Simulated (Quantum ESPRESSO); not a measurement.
## Single-point calculation of BN

System: BN (R3m, 2 atoms in the cell).
Method: Kohn-Sham DFT of a periodic cell, PBE, SSSP 1.3 efficiency PBE, no spin polarisation (Quantum ESPRESSO 7.5).

The structure derives from a Materials Project entry.

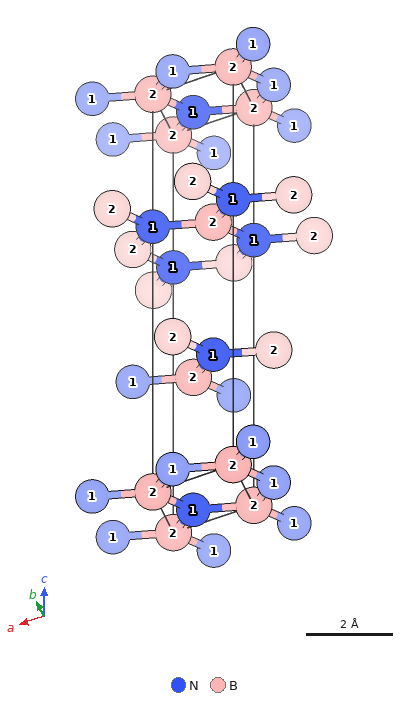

Fig. 1: The structure (ball-and-stick view of the cell 3 times as large as that of the calculation, set on its symmetry axes, seen at an oblique angle; neighbours outside the cell are drawn fainter; atoms are numbered from 1 in the order of the input).

Summary:

| quantity | value |
| --- | --- |
| outcome | converged |
| space group (tolerance 0.01 Å) | R3m (160) |
| electrons treated | 8 |
| free energy | −364.2503 eV |
| Fermi energy | 6.176 eV |
| gap on the k-point mesh | 4.30 eV |
| pressure | 2.51 GPa |
| largest force (length of the vector) | 0.003 eV/Å |
| hardware | 1 thread of AMD EPYC (Zen 3), 16 GiB of memory available, shared host |
| wall time | 28 s |
| peak memory | 0.08 GiB |

Input:
```
&CONTROL
  calculation = 'scf'
  prefix = 'pwscf'
  outdir = './tmp'
  pseudo_dir = './pseudo'
  tprnfor = .true.
  tstress = .true.
  disk_io = 'nowf'
/
&SYSTEM
  ibrav = 0
  nat = 2
  ntyp = 2
  ecutwfc = 60
  ecutrho = 480
  nbnd = 9
  occupations = 'smearing'
  smearing = 'fd'
  degauss = 0.00367493
/
&ELECTRONS
  conv_thr = 4d-10
  electron_maxstep = 120
  mixing_beta = 0.5
/
ATOMIC_SPECIES
N     14.0070 N.pbe-n-radius_5.UPF
B     10.8100 b_pbe_v1.4.uspp.F.UPF
CELL_PARAMETERS angstrom
   1.2511217832    0.7223354983    3.3729344033
  -1.2511217832    0.7223354983    3.3729344033
   0.0000000000   -1.4446709966    3.3729344033
ATOMIC_POSITIONS crystal
N      0.6672382000    0.6672382000    0.6672382000
B      0.0003288000    0.0003288000    0.0003288000
K_POINTS automatic
12 12 12 0 0 0
```

Launch command:
```bash
OMP_NUM_THREADS=1 pw.x -in pw.in > pw.out
```

What the program printed:
```
This program is part of the open-source Quantum ESPRESSO suite
     for quantum simulation of materials; please cite
         "P. Giannozzi et al., J. Phys.:Condens. Matter 21 395502 (2009);
         "P. Giannozzi et al., J. Phys.:Condens. Matter 29 465901 (2017);
         "P. Giannozzi et al., J. Chem. Phys. 152 154105 (2020);
          URL
     in publications or presentations arising from this work. More details at

     Message from routine setup:
     using ibrav=0 with symmetry is DISCOURAGED, use correct ibrav instead

     G-vector sticks info
     --------------------
     sticks:   dense  smooth     PW     G-vecs:    dense   smooth      PW
     Sum        1181     591    205                21969     7753    1579

     Using Slab Decomposition

     bravais-lattice index     =            0
     lattice parameter (alat)  =       6.9340  a.u.
     unit-cell volume          =     123.4225 (a.u.)^3
     number of atoms/cell      =            2
     number of atomic types    =            2
     number of electrons       =         8.00
     number of Kohn-Sham states=            9
     kinetic-energy cutoff     =      60.0000  Ry
     charge density cutoff     =     480.0000  Ry
     scf convergence threshold =      4.0E-10
     mixing beta               =       0.5000
     number of iterations used =            8  plain     mixing
     Exchange-correlation=  SLA  PW   PBX  PBC
                           (   1   4   3   4   0   0   0)

     celldm(1)=   6.933972  celldm(2)=   0.000000  celldm(3)=   0.000000
     celldm(4)=   0.000000  celldm(5)=   0.000000  celldm(6)=   0.000000

     crystal axes: (cart. coord. in units of alat)
               a(1) = (   0.340970   0.196859   0.919231 )
               a(2) = (  -0.340970   0.196859   0.919231 )
               a(3) = (   0.000000  -0.393718   0.919231 )

     reciprocal axes: (cart. coord. in units 2 pi/alat)
               b(1) = (  1.466404  0.846629  0.362622 )
               b(2) = ( -1.466404  0.846629  0.362622 )
               b(3) = ( -0.000000 -1.693257  0.362622 )

     PseudoPot. # 1 for N  read from file:
     N.pbe-n-radius_5.UPF
     Pseudo is Ultrasoft + core correction, Zval =  5.0
     Generated using "atomic" code by A. Dal Corso  v.5.1
     Using radial grid of 1085 points,  4 beta functions with:
                l(1) =   0
                l(2) =   0
                l(3) =   1
                l(4) =   1
     Q(r) pseudized with 0 coefficients

     PseudoPot. # 2 for B  read from file:
     b_pbe_v1.4.uspp.F.UPF
     Pseudo is Ultrasoft + core correction, Zval =  3.0
     Generated by new atomic code, or converted to UPF format
     Using radial grid of  781 points,  4 beta functions with:
                l(1) =   0
                l(2) =   0
                l(3) =   1
                l(4) =   1
     Q(r) pseudized with  8 coefficients,  rinner =    1.100   1.100   1.100

     atomic species   valence    mass     pseudopotential
     N                 5.00    14.00700     N ( 1.00)
     B                 3.00    10.81000     B ( 1.00)

      6 Sym. Ops. (no inversion) found

   Cartesian axes

     site n.     atom                  positions (alat units)
         1        N      tau(   1) = (  -0.0000000   0.0000000   1.8400383  )
         2        B      tau(   2) = (  -0.0000000  -0.0000000   0.0009067  )

     number of k points=   189  Fermi-Dirac smearing, width (Ry)=  0.0037

     Number of k-points >= 100: set verbosity='high' to print them.

     Dense  grid:    21969 G-vectors     FFT dimensions: (  50,  50,  50)

     Smooth grid:     7753 G-vectors     FFT dimensions: (  36,  36,  36)

     Initial potential from superposition of free atoms

     starting charge       7.9997, renormalised to       8.0000
     Starting wfcs are    8 randomized atomic wfcs +    1 random wfcs

     Self-consistent Calculation

     iteration #  1     ecut=    60.00 Ry     beta= 0.50
     Davidson diagonalization with overlap
     ethr =  1.00E-02,  avg # of iterations =  4.9

     total energy              =     -26.69370765 Ry
     estimated scf accuracy    <       0.37526513 Ry

     iteration #  2     ecut=    60.00 Ry     beta= 0.50
     Davidson diagonalization with overlap
     ethr =  4.69E-03,  avg # of iterations =  1.3

     total energy              =     -26.76528004 Ry
     estimated scf accuracy    <       0.03588579 Ry

     iteration #  3     ecut=    60.00 Ry     beta= 0.50
     Davidson diagonalization with overlap
     ethr =  4.49E-04,  avg # of iterations =  2.8

     total energy              =     -26.77128730 Ry
     estimated scf accuracy    <       0.00387047 Ry

     iteration #  4     ecut=    60.00 Ry     beta= 0.50
     Davidson diagonalization with overlap
     ethr =  4.84E-05,  avg # of iterations =  3.3

     total energy              =     -26.77184657 Ry
     estimated scf accuracy    <       0.00017292 Ry

     iteration #  5     ecut=    60.00 Ry     beta= 0.50
     Davidson diagonalization with overlap
     c_bands:  1 eigenvalues not converged
     ethr =  2.16E-06,  avg # of iterations =  4.3

     total energy              =     -26.77189939 Ry
     estimated scf accuracy    <       0.00003367 Ry

     iteration #  6     ecut=    60.00 Ry     beta= 0.50
     Davidson diagonalization with overlap
     ethr =  4.21E-07,  avg # of iterations =  1.5

     total energy              =     -26.77190502 Ry
     estimated scf accuracy    <       0.00000111 Ry

     iteration #  7     ecut=    60.00 Ry     beta= 0.50
     Davidson diagonalization with overlap
     ethr =  1.38E-08,  avg # of iterations =  3.2

     total energy              =     -26.77190568 Ry
     estimated scf accuracy    <       0.00000011 Ry

     iteration #  8     ecut=    60.00 Ry     beta= 0.50
     Davidson diagonalization with overlap
     ethr =  1.41E-09,  avg # of iterations =  1.9

     total energy              =     -26.77190570 Ry
     estimated scf accuracy    <          5.5E-09 Ry

     iteration #  9     ecut=    60.00 Ry     beta= 0.50
     Davidson diagonalization with overlap
     ethr =  6.88E-11,  avg # of iterations =  2.5

     total energy              =     -26.77190570 Ry
     estimated scf accuracy    <          7.5E-10 Ry

     iteration # 10     ecut=    60.00 Ry     beta= 0.50
     Davidson diagonalization with overlap
     ethr =  9.37E-12,  avg # of iterations =  2.1

     End of self-consistent calculation

     Number of k-points >= 100: set verbosity='high' to print the bands.

     the Fermi energy is     6.1756 ev

!    total energy              =     -26.77190570 Ry
     estimated scf accuracy    <          9.5E-13 Ry
     smearing contrib. (-TS)   =      -0.00000000 Ry
     internal energy E=F+TS    =     -26.77190570 Ry

     The total energy is F=E-TS. E is the sum of the following terms:
     one-electron contribution =      -8.67605278 Ry
     hartree contribution      =       8.47011089 Ry
     xc contribution           =      -8.54519893 Ry
     ewald contribution        =     -18.02076488 Ry

     convergence has been achieved in  10 iterations

     Forces acting on atoms (cartesian axes, Ry/au):

     atom    1 type  1   force =    -0.00000000    0.00000000   -0.00013556
     atom    2 type  2   force =     0.00000000   -0.00000000    0.00013556

     Total force =     0.000192     Total SCF correction =     0.000000

     Computing stress (Cartesian axis) and pressure

          total   stress  (Ry/bohr**3)                   (kbar)     P=       25.08
   0.00018524  -0.00000000  -0.00000000           27.25       -0.00       -0.00
   0.00000000   0.00018524  -0.00000000            0.00       27.25       -0.00
   0.00000000  -0.00000000   0.00014106            0.00       -0.00       20.75

=------------------------------------------------------------------------------=
   JOB DONE.
=------------------------------------------------------------------------------=
```

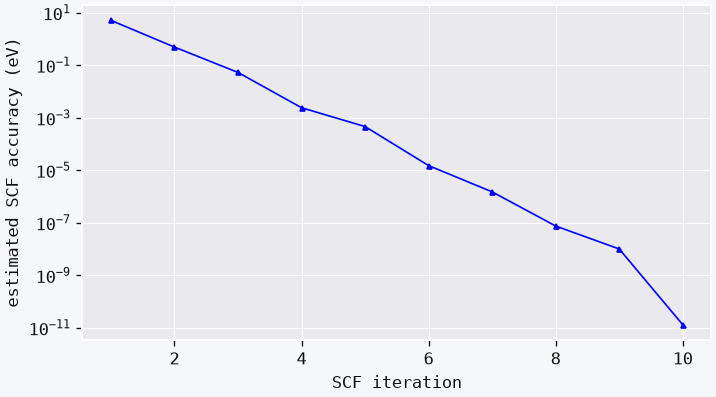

Fig. 2: Convergence of the self-consistent field: estimated SCF accuracy against the iteration. The field takes 10 iterations in all.
